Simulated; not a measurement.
## Geometry relaxation of CoO (part 3 of 3)

CoO (slab, 8 atoms in the cell); DFT PBE, scalar-relativistic, plane waves, PAW, spin-polarised; cutoff 420 eV, 9×9×1 k-mesh, Gaussian smearing of 0.05 eV, collinear spins. The structure derives from a Materials Project entry. The input holds or restrains some coordinates. It belongs to a series of runs on one base structure; here: clean slab, lower half held.

Geometry of the input (Å; fractional positions):
```
3.1674  0.0000  0.0000
-1.5837  2.7430  0.0000
0.0000  0.0000  25.6693
O  0.3333  0.6667  0.3311
Co 0.0000  0.0000  0.3598
O  0.0000  0.0000  0.4341
Co 0.3333  0.6667  0.4628
O  0.3333  0.6667  0.5372
Co 0.0000  0.0000  0.5659
O  0.0000  0.0000  0.6402
Co 0.3333  0.6667  0.6689
```

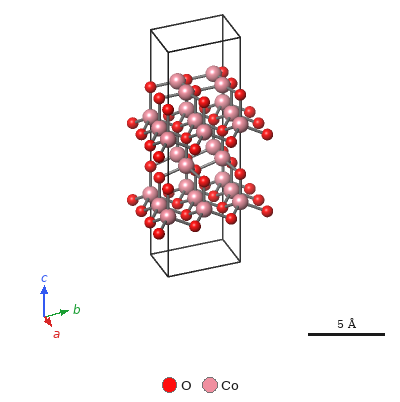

*The geometry at step 3 of the log (ball-and-stick view of the 2 × 2 repeat of the cell, with the vacuum cut short, seen slightly off an axis; bonded neighbours outside the cell are drawn too).*

## Log, continued
```
SCF iter   1: F=—  HF=-22768.542235 eV  |F-HF|=—  |Δ(HF+E_count)|=         —  Δρ=1.64e-6 (↑1.64e-6 ↓1.45e-6)  dr2=2.97e-9  dr2_m=4.15e-9  M=-1.518 μB ∫|m|=9.787 μB  β_m=1.00  ethr=3.28e-12  p=0.120 e·Å  D=9.71e-2 V/Å  ΔV_dip=-2.49 eV  dr2_dipole=2.44e-10  V_vac-E_F(+/−)=4.30/6.79 eV  ⟨swp⟩=2.0  Hψ=3751  notcnv=0
efield: sawtooth ramp at fractional position 0.9800 (handed on by an earlier solve), width 0.0400; the density the first Hamiltonian is built on has a dipole p = 0.120 e·Å; the dipole correction subtracts the counter field D = 9.71e-2 V/Å, which shifts the + side's vacuum level by -2.49 eV against the − side's; the planar-averaged density in the ramp window peaks in size at 1.0e-5 e/Å³
preconditioner: auto → LDOS  [metal: Δε(μ)=0.033 eV  Ē_g=10.044 eV  σ=0.050 eV  W_gap=0.36  n_scr=14 (ndim 8)  ℏωp=19.3 eV  f_vac=0.570  D(μ)=8.56/eV (n_scr^D=86)]
spin=Collinear: LDOS preconditioning applied to the charge; magnetization (m = ρ↑ − ρ↓) channel mixes plain (no charge-response kernel on spin).
SCF iter   2: F=—  HF=-22768.542235 eV  |F-HF|=—  |Δ(HF+E_count)|=   1.49e-8  Δρ=5.00e-6 (↑5.00e-6 ↓4.82e-6)  dr2=5.11e-7  dr2_m=1.97e-8  M=-1.519 μB ∫|m|=9.787 μB  β_m=0.39  ethr=3.23e-12  p=0.120 e·Å  D=9.71e-2 V/Å  ΔV_dip=-2.49 eV  dr2_dipole=1.96e-7  V_vac-E_F(+/−)=4.30/6.79 eV  ⟨swp⟩=2.5  Hψ=2575  notcnv=0
density mixer auto → msr1: a metal under ldos (density of states about μ 2.68 of a free-electron gas's, 48 screened modes)
SCF iter   3: F=—  HF=-22768.542235 eV  |F-HF|=—  |Δ(HF+E_count)|=   1.03e-8  Δρ=2.72e-6 (↑2.72e-6 ↓2.60e-6)  dr2=1.28e-7  dr2_m=7.34e-9  M=-1.518 μB ∫|m|=9.787 μB  β_m=0.69  ethr=3.23e-12  p=0.120 e·Å  D=9.71e-2 V/Å  ΔV_dip=-2.49 eV  dr2_dipole=4.95e-8  V_vac-E_F(+/−)=4.30/6.79 eV  ⟨swp⟩=1.5  Hψ=1553  notcnv=0
SCF iter   4: F=—  HF=-22768.542235 eV  |F-HF|=—  |Δ(HF+E_count)|=   2.26e-9  Δρ=3.39e-7 (↑2.46e-7 ↓3.39e-7)  dr2=5.67e-10  dr2_m=4.98e-11  M=-1.518 μB ∫|m|=9.787 μB  β_m=0.83  ethr=3.23e-12  p=0.120 e·Å  D=9.71e-2 V/Å  ΔV_dip=-2.49 eV  dr2_dipole=1.26e-10  V_vac-E_F(+/−)=4.30/6.79 eV  ⟨swp⟩=1.7  Hψ=1595  notcnv=0
SCF iter   5: F=—  HF=-22768.542235 eV  |F-HF|=—  |Δ(HF+E_count)|=   3.66e-9  Δρ=5.61e-6 (↑5.61e-6 ↓4.74e-6)  dr2=5.65e-7  dr2_m=2.10e-8  M=-1.519 μB ∫|m|=9.787 μB  β_m=0.77  ethr=1.00e-12  p=0.120 e·Å  D=9.71e-2 V/Å  ΔV_dip=-2.49 eV  dr2_dipole=2.18e-7  V_vac-E_F(+/−)=4.30/6.79 eV  ⟨swp⟩=2.1  Hψ=1996  notcnv=0
SCF iter   6: F=—  HF=-22768.542235 eV  |F-HF|=—  |Δ(HF+E_count)|=   1.31e-9  Δρ=4.06e-6 (↑4.06e-6 ↓3.64e-6)  dr2=3.18e-7  dr2_m=1.13e-8  M=-1.518 μB ∫|m|=9.787 μB  β_m=0.73  ethr=1.00e-12  p=0.120 e·Å  D=9.71e-2 V/Å  ΔV_dip=-2.49 eV  dr2_dipole=1.24e-7  V_vac-E_F(+/−)=4.30/6.79 eV  ⟨swp⟩=1.8  Hψ=1582  notcnv=0
SCF iter   7: F=—  HF=-22768.542235 eV  |F-HF|=—  |Δ(HF+E_count)|=  8.95e-10  Δρ=2.34e-6 (↑2.34e-6 ↓2.12e-6)  dr2=1.07e-7  dr2_m=3.94e-9  M=-1.518 μB ∫|m|=9.787 μB  β_m=0.64  ethr=1.00e-12  p=0.120 e·Å  D=9.71e-2 V/Å  ΔV_dip=-2.49 eV  dr2_dipole=4.19e-8  V_vac-E_F(+/−)=4.30/6.79 eV  ⟨swp⟩=1.0  Hψ=1489  notcnv=0
SCF iter   8: F=-22768.542235 eV  HF=-22768.542235 eV  |F-HF|=7.00e-8  |Δ(HF+E_count)|=  2.91e-10  Δρ=1.61e-6 (↑1.61e-6 ↓1.47e-6)  dr2=5.12e-8  dr2_m=1.90e-9  M=-1.518 μB ∫|m|=9.787 μB  ethr=1.00e-12  p=0.120 e·Å  D=9.71e-2 V/Å  ΔV_dip=-2.49 eV  dr2_dipole=2.01e-8  V_vac-E_F(+/−)=4.30/6.79 eV  ⟨swp⟩=8.1  Hψ=7357  notcnv=0
the starting moments, 9.96 μB in size (8 sites), cancel, and the state that the SCF closed on does not: its net magnetisation is 1.6e0 μB in size, over 0.1 of its absolute magnetisation of 9.7e0 μB.
SCF 6 converged in 8 iterations: F = -22768.542235 eV  dr2 = 5.12e-8
relax step   6: F+E_penalty+E_count = -22768.54223516 eV  Δ(F+E_penalty+E_count) = -1.453e-6 eV  max|allowed force component| = 1.968e-2 eV/Å  Δτ_max = 0.0000 Å  (8 SCF iters, accepted)
WARN: The output density's exchange-correlation potential varies sharply where the density is thin. Do not read a vacuum level from v_tot or v_xc, or from such a field of the output density. On a cell that repeats whose density bears no net charge and no dipole along the vacuum's axis use v_es (v_loc + v_h of the components); under efield.dipole_correction with no amplitude use v_es + v_field, which holds any external_charges[].barrier, or the levels of the report's work_function block, which leave it out; under a non-zero efield.amplitude the vacuum is tilted and has no level; on a cell that repeats and bears such a dipole with no correction it is tilted too, and efield.dipole_correction with no amplitude gives each side of its ramp a level where efield: is served; in a cell that repeats whose density bears a net charge (total_charge, or a fill off its count) it is curved and has none; of a slab under crystal.periodic whose density bears no net charge use v_es, which has a level on each side, short of where the two are joined; of another it falls or rises all the way out and has none; of a slab beside external_charges read slab_vacuum_level instead, which it has where they leave it neutral. The grid or the basis barely resolves most such structure, and the values can differ between equally converged runs; as a rule a tighter scf.convergence.dr2_threshold does not remove it. Where the density itself ripples (under the LDA too) a higher basis.ecutwfc lessens it. The files hold the spikes' plane waves up to the density's cutoff. Files: v_tot_of_output_density and the like, and their columns of v_z.tsv (output.write_potential); v_xc_of_output_density and the like, and their columns of v_comp_z.tsv (output.write_potential_components). Measured: with its Gaussian average of σ = 0.25 Å subtracted twice, the exchange-correlation potential is over 0.1 eV at 1262 of the grid points where the equally averaged density (valence and model cores) is under 1e-3 e/Å³, and 0.447 eV at the most among them, at an averaged density of 2.1e-7 e/Å³. The input density's (outcome.potential() and, of a run that writes arrays, v_tot and v_xc) is over 0.1 eV, so measured, at 1083 points of its own thin density, 0.526 eV at the most. See output.write_potential in the manual, Limitations
WARN: an SCF from ferrimagnetic starting moments (-0.17, -2.44, 0.17, 2.32, -0.17, -2.32, 0.17, -2.32 Bohr magnetons, atom by atom) was not made, by what the run has read of turns of its moments that order reads lower: the deck asks for what bars it, or types moments that do (magnetization.spin_polarized, in the input reference, names some of the keys), or the run goes by scf.lower_state_search: light, the default, which as a rule tries one only behind a close that has lost an order of both signs, or on which an open d or half-filled 4f shell of a PAW file has lost a moment that was set nearer to Hund's than to what is left; or, under a Hubbard U, one that names an f shell that the input leaves bare beside given moments, or a larger moment for a shell of low spin that is given one. standard, with a start from the atoms, tries one behind each close (in a relaxation, ahead of its steps or at their end). To set out from that order, type those moments (crystal.atoms[].spin; where shells were raised to Hund's moment, beside crystal.symmetry.detect: false) under scf.lower_state_search: light. The bands of the close that named these starting moments, or of the one ahead of a search that led to it (under cold or Methfessel-Paxton smearing those of the Gaussian ahead of it) read a cost of -28.29 meV for the turn to them, carried on from a small turn (-28.29 by the pairs of d shells alone)
SCF converged after 8 iterations
Magnetization: -1.5184 μB (45.2408 up, 46.7592 down)
Absolute magnetization: 9.7868 μB (∫|ρ↑−ρ↓|, with the PAW one-centre terms)
Spin contamination: 4.1460 ħ² per cell (⟨S²⟩ above its minimum at these occupations)
Per-site moments (μB) at R_I (Å): [(-0.4208202679202445, 0.8132215699180028), (-2.3085763643811252, 0.786931173878296), (0.12706154796784855, 0.786931173878296), (2.063246056708957, 0.7845000317148941), (-0.16851384929611754, 0.7845000317148941), (-2.181369895875817, 0.8175750890317612), (0.07989488166592791, 0.7676095102890874), (1.434731303554005, 0.7676095102890874)]
Free energy (F): -22768.542235 eV
Harris-Foulkes:  -22768.542235 eV  (|F-HF|=7.00e-8)
Internal energy: -22768.531532 eV  (E = F + TS)
E sigma→0 (E₀):  -22768.536884 eV
Entropy (-TS):   -0.010703 eV (-1.338 meV/atom)
Fermi energy:    1.258992 eV
Dipole field:    D = 0.096944 V/Å  (p = 0.119482 e·Å, saw-weighted, corrected)
Work function:   Φ+ = 4.2985 eV   Φ− = 6.7870 eV
Levels:          The Fermi level and band energies are counted from a zero that moves with the ramp; work functions are not
--- Per-component energies (eV) ---
  E_band       = -2373.806473
  E_kinetic    = 2475.124175
  E_local      = -153016.770514  (includes V_loc(G=0)·N_el)
  E_nonlocal   = 2046.735198
  E_hartree    = 74704.141945
  E_xc         = -914.094091
  E_vxc        = -1174.392820  (∫ρ·V_xc dr)
  E_paw        = -6704.091485  (= ΣΔE_a)
  E_vpaw       = -2111.553992  (= ΣTr[D̂ρ^β])
  E_aug_tail   = 0.010253  (compensation charges beyond the density's cutoff)
  E_efield     = 0.005792  (sawtooth field / dipole correction)
  E_vefield    = -1.243559  (∫n·V_field dr)
  E_ewald      = 58640.407195
  E_smearing   = -0.010703  (= −TS)
  E_closure    = 0.000000  (closes the sum)
  Σ components = -22768.542235   (vs F -22768.542235, Δ=0.00e0)
--- Forces (eV/Å), atoms counted from 1 ---
  atom   1  O      0.00000000    -0.00000000     1.69041444
  atom   2  Co    -0.00000000    -0.00000000    -1.81118135
  atom   3  O      0.00000000     0.00000000     0.23514423
  atom   4  Co     0.00000000     0.00000000    -0.09890855
  atom   5  O      0.00000000    -0.00000000     0.01967572
  atom   6  Co     0.00000000     0.00000000    -0.01399759
  atom   7  O      0.00000000     0.00000000    -0.00851840
  atom   8  Co     0.00000000    -0.00000000    -0.01259008
  max |Σ_I F_I| component: 3.84e-5 eV/Å
--- Band table (eV; the first three rows and the last of 24) ---
  k-point 0 ↑: bands = ["-95.2852", "-94.4826", "-92.6486", "-92.6245", "-58.7853", "-58.4634", "-58.4634", "-58.0575", "-58.0575", "-57.2571", "-56.0990", "-56.0457", "-55.9230", "-55.9230", "-55.9111", "-55.9111", "-19.4276", "-18.5612", "-18.0961", "-16.2451", "-5.8413", "-5.7211", "-5.7211", "-5.4767", "-4.8927", "-4.5658", "-4.5658", "-3.5303", "-3.5303", "-2.3367", "-2.3367", "-2.3242", "-0.8441", "-0.8441", "-0.5285", "-0.4972", "-0.4972", "-0.1321", "0.3790", "0.3790", "0.4954", "0.4954", "1.3667", "1.3667", "1.6943", "2.0364", "2.0364", "2.1046", "3.0762", "3.0961", "3.0961", "3.1572", "3.6715", "3.6715", "4.2883", "5.4546", "6.0683", "6.7786", "7.4556", "8.2039", "8.8005", "9.9650"]
  k-point 1 ↑: bands = ["-95.2851", "-94.4825", "-92.6485", "-92.6244", "-58.7850", "-58.4654", "-58.4639", "-58.0601", "-58.0582", "-57.2569", "-56.0987", "-56.0454", "-55.9252", "-55.9236", "-55.9134", "-55.9117", "-19.3733", "-18.5061", "-18.0542", "-16.1953", "-5.8886", "-5.7101", "-5.6397", "-5.4116", "-4.9129", "-4.6412", "-4.5296", "-3.7062", "-3.5237", "-2.5066", "-2.2942", "-2.2016", "-0.9155", "-0.8486", "-0.6460", "-0.5217", "-0.4157", "-0.0628", "0.2802", "0.3623", "0.4763", "0.5069", "1.2338", "1.3201", "1.6163", "1.8663", "2.0733", "2.2817", "2.8387", "3.0501", "3.1135", "3.3898", "3.4973", "3.5937", "4.5365", "5.7678", "6.3322", "7.1278", "7.7328", "8.4716", "9.0075", "10.1936"]
  k-point 2 ↑: bands = ["-95.2848", "-94.4821", "-92.6481", "-92.6240", "-58.7845", "-58.4705", "-58.4652", "-58.0666", "-58.0598", "-57.2562", "-56.0981", "-56.0448", "-55.9308", "-55.9250", "-55.9192", "-55.9132", "-19.2343", "-18.3638", "-17.9469", "-16.0674", "-6.1134", "-5.5314", "-5.4205", "-5.3050", "-5.0731", "-4.6183", "-4.4409", "-4.0624", "-3.5079", "-2.8270", "-2.1888", "-1.9719", "-1.0905", "-0.8354", "-0.7559", "-0.5689", "-0.4458", "-0.0513", "0.0932", "0.3061", "0.4477", "0.5450", "1.0497", "1.0860", "1.2182", "1.4312", "1.9855", "2.4997", "2.7287", "2.9128", "3.0572", "3.3734", "3.3949", "4.0892", "5.2409", "6.5584", "7.0021", "7.9393", "8.5191", "9.2498", "9.6427", "10.7998"]
  k-point 11 ↓: bands = ["-95.6069", "-95.3920", "-92.6461", "-92.6114", "-59.0829", "-58.9228", "-58.7514", "-58.7492", "-58.5711", "-58.5691", "-56.1388", "-56.1332", "-56.0518", "-55.9263", "-55.9233", "-55.7601", "-18.7428", "-17.9859", "-17.7804", "-16.5144", "-5.5072", "-5.3921", "-5.2024", "-4.9890", "-4.7312", "-4.7265", "-4.7078", "-4.1434", "-4.0864", "-3.7268", "-3.0927", "-2.3170", "-1.8107", "-1.6262", "-1.3385", "-1.3123", "-0.9924", "-0.6197", "-0.3480", "-0.3425", "-0.1313", "0.0973", "0.2986", "0.6190", "0.9096", "0.9945", "1.0878", "1.5317", "1.7681", "1.8253", "2.0760", "2.3690", "7.3732", "7.7460", "8.7746", "8.8616", "8.9446", "9.1142", "9.1719", "9.3900", "10.0567", "10.6200"]
--- Relaxed structure (6 steps of the walk, 6 accepted, 0 SCFs on fresh bases) ---
  F+E_penalty+E_count = -22768.54223516 eV   max|allowed force component| = 1.968e-2 eV/Å
  atoms:
    - { symbol: O, position: [0.3333333333333333, 0.6666666666666666, 0.3311349718] }
    - { symbol: Co, position: [0.0, -3.700743415524894e-17, 0.35982832090000005] }
    - { symbol: O, position: [0.0, -3.700743415524894e-17, 0.43414716070000003] }
    - { symbol: Co, position: [0.3333333333333333, 0.6666666666666666, 0.46284055970000004] }
    - { symbol: O, position: [0.3333333333333333, 0.6666666666666666, 0.536929799160135] }
    - { symbol: Co, position: [1.7540389897567485e-18, -3.700743415524894e-17, 0.5675410785771094] }
    - { symbol: O, position: [4.76079961679379e-18, -3.700743415524894e-17, 0.6447539709915346] }
    - { symbol: Co, position: [0.3333333333333333, 0.6666666666666666, 0.6581775331179667] }
--- Löwdin populations: 8 sites ---
  site symbol       q [e]    m [muB]
     0      O      6.8090    -0.5683
     1     Co     15.8173    -2.4165
     2      O      6.8881     0.1864
     3     Co     15.9509     2.2207
     4      O      6.8965    -0.2345
     5     Co     15.9872    -2.3109
     6      O      6.8148     0.1217
     7     Co     16.2493     1.5105
  spilling = 0.006381 (of n_electrons = 92.000000)
```

## File populations.tsv
```
# site	symbol	l	j	q_up	q_dn
# orbitals = lowdin
# n_electrons = 92.000000
# spilling = 0.006381
0	O	0_2S	-	0.922447	0.946399
0	O	1_2P	-	2.197867	2.742259
1	Co	0_3S	-	0.996782	0.996675
1	Co	0_4S	-	0.238389	0.238115
1	Co	1_3P	-	2.997922	2.999029
1	Co	2_3D	-	2.467275	4.883064
2	O	0_2S	-	0.920438	0.905546
2	O	1_2P	-	2.616811	2.445282
3	Co	0_3S	-	0.996341	0.996596
3	Co	0_4S	-	0.238143	0.233570
3	Co	1_3P	-	2.998776	2.998073
3	Co	2_3D	-	4.852533	2.636831
4	O	0_2S	-	0.903138	0.924272
4	O	1_2P	-	2.427869	2.641232
5	Co	0_3S	-	0.996612	0.996488
5	Co	0_4S	-	0.234855	0.247386
5	Co	1_3P	-	2.998210	2.998961
5	Co	2_3D	-	2.608510	4.906201
6	O	0_2S	-	0.905653	0.892764
6	O	1_2P	-	2.562586	2.453747
7	Co	0_3S	-	0.996602	0.996632
7	Co	0_4S	-	0.264930	0.292054
7	Co	1_3P	-	2.998557	2.997909
7	Co	2_3D	-	4.619830	3.082792
```

## Trajectory as extended XYZ (Å, eV, eV/Å), 6 frames, from step=1 to step=6
```
8
Lattice="3.1674 0.0000 0.0000 -1.5837 2.7430 0.0000 0.0000 0.0000 25.6693" Properties=species:S:1:pos:R:3:forces:R:3 step=1 energy=-22768.24330
O     0.0000    1.8287    8.5000    0.0000   0.0000   1.7144
Co    0.0000    0.0000    9.2365    0.0000   0.0000  -1.8555
O     0.0000    0.0000   11.1442    0.0000   0.0000   0.2275
Co    0.0000    1.8287   11.8808    0.0000   0.0000  -0.0734
O     0.0000    1.8287   13.7885    0.0000   0.0000   0.0282
Co    0.0000    0.0000   14.5250    0.0000   0.0000  -0.0768
O     0.0000    0.0000   16.4328    0.0000   0.0000   1.1178
Co    0.0000    1.8287   17.1693    0.0000   0.0000  -1.0821
8
Lattice="3.1674 0.0000 0.0000 -1.5837 2.7430 0.0000 0.0000 0.0000 25.6693" Properties=species:S:1:pos:R:3:forces:R:3 step=2 energy=-22768.31755
O     0.0000    1.8287    8.5000    0.0000   0.0000   1.7185
Co    0.0000    0.0000    9.2365    0.0000   0.0000  -1.8637
O     0.0000    0.0000   11.1442    0.0000   0.0000   0.2265
Co    0.0000    1.8287   11.8808    0.0000   0.0000  -0.0766
O     0.0000    1.8287   13.7883    0.0000   0.0000  -0.0256
Co    0.0000    0.0000   14.5228    0.0000   0.0000  -0.0797
O     0.0000    0.0000   16.4324    0.0000   0.0000   1.1233
Co    0.0000    1.8287   17.0992    0.0000   0.0000  -1.0229
8
Lattice="3.1674 0.0000 0.0000 -1.5837 2.7430 0.0000 0.0000 0.0000 25.6693" Properties=species:S:1:pos:R:3:forces:R:3 step=3 energy=-22768.53081
O     0.0000    1.8287    8.5000    0.0000   0.0000   1.6949
Co    0.0000    0.0000    9.2365    0.0000   0.0000  -1.8170
O     0.0000    0.0000   11.1442    0.0000   0.0000   0.2106
Co    0.0000    1.8287   11.8808    0.0000   0.0000  -0.2153
O     0.0000    1.8287   13.7729    0.0000   0.0000   0.1185
Co    0.0000    0.0000   14.5311    0.0000   0.0000   0.2726
O     0.0000    0.0000   16.5843    0.0000   0.0000  -0.2592
Co    0.0000    1.8287   16.9042    0.0000   0.0000  -0.0052
8
Lattice="3.1674 0.0000 0.0000 -1.5837 2.7430 0.0000 0.0000 0.0000 25.6693" Properties=species:S:1:pos:R:3:forces:R:3 step=4 energy=-22768.53459
O     0.0000    1.8287    8.5000    0.0000   0.0000   1.6972
Co    0.0000    0.0000    9.2365    0.0000   0.0000  -1.8295
O     0.0000    0.0000   11.1442    0.0000   0.0000   0.2867
Co    0.0000    1.8287   11.8808    0.0000   0.0000   0.1665
O     0.0000    1.8287   13.8185    0.0000   0.0000  -0.3411
Co    0.0000    0.0000   14.5935    0.0000   0.0000  -0.1228
O     0.0000    0.0000   16.5600    0.0000   0.0000   0.0421
Co    0.0000    1.8287   16.8916    0.0000   0.0000   0.1007
8
Lattice="3.1674 0.0000 0.0000 -1.5837 2.7430 0.0000 0.0000 0.0000 25.6693" Properties=species:S:1:pos:R:3:forces:R:3 step=5 energy=-22768.54223
O     0.0000    1.8287    8.5000    0.0000   0.0000   1.6904
Co    0.0000    0.0000    9.2365    0.0000   0.0000  -1.8112
O     0.0000    0.0000   11.1442    0.0000   0.0000   0.2351
Co    0.0000    1.8287   11.8808    0.0000   0.0000  -0.0989
O     0.0000    1.8287   13.7826    0.0000   0.0000   0.0197
Co    0.0000    0.0000   14.5684    0.0000   0.0000  -0.0139
O     0.0000    0.0000   16.5504    0.0000   0.0000  -0.0086
Co    0.0000    1.8287   16.8950    0.0000   0.0000  -0.0125
8
Lattice="3.1674 0.0000 0.0000 -1.5837 2.7430 0.0000 0.0000 0.0000 25.6693" Properties=species:S:1:pos:R:3:forces:R:3 step=6 energy=-22768.54224
O     0.0000    1.8287    8.5000    0.0000   0.0000   1.6904
Co    0.0000    0.0000    9.2365    0.0000   0.0000  -1.8112
O     0.0000    0.0000   11.1442    0.0000   0.0000   0.2351
Co    0.0000    1.8287   11.8808    0.0000   0.0000  -0.0989
O     0.0000    1.8287   13.7826    0.0000   0.0000   0.0197
Co    0.0000    0.0000   14.5684    0.0000   0.0000  -0.0140
O     0.0000    0.0000   16.5504    0.0000   0.0000  -0.0085
Co    0.0000    1.8287   16.8950    0.0000   0.0000  -0.0126
```

## Summary

- outcome: converged under the restraints of the input
- electrons treated: 92
- free energy: −22768.5422 eV
- work function, top face: 4.30 eV
- work function, bottom face: 6.79 eV
- Fermi energy: 1.259 eV
- gap on the k-point mesh: none (metallic)
- net moment of the cell: −1.52 μB
- integrated absolute moment: 9.79 μB
- final volume: 223.02 Å³
- work function (upper face): 4.30 eV
- largest force (length of the vector) at the end, held atoms and coordinates included: 1.811 eV/Å
- hardware: 2 threads of Arm Neoverse N1, 98 GiB of memory available, shared host
- wall time: 4.6 min (CPU time 9.1 min)
- peak memory: 0.68 GiB

## Remarks

The electronic state found may not be the lowest one. Warnings of the run: another magnetic order may lie lower; the exchange-correlation potential is rough where the density is thin.
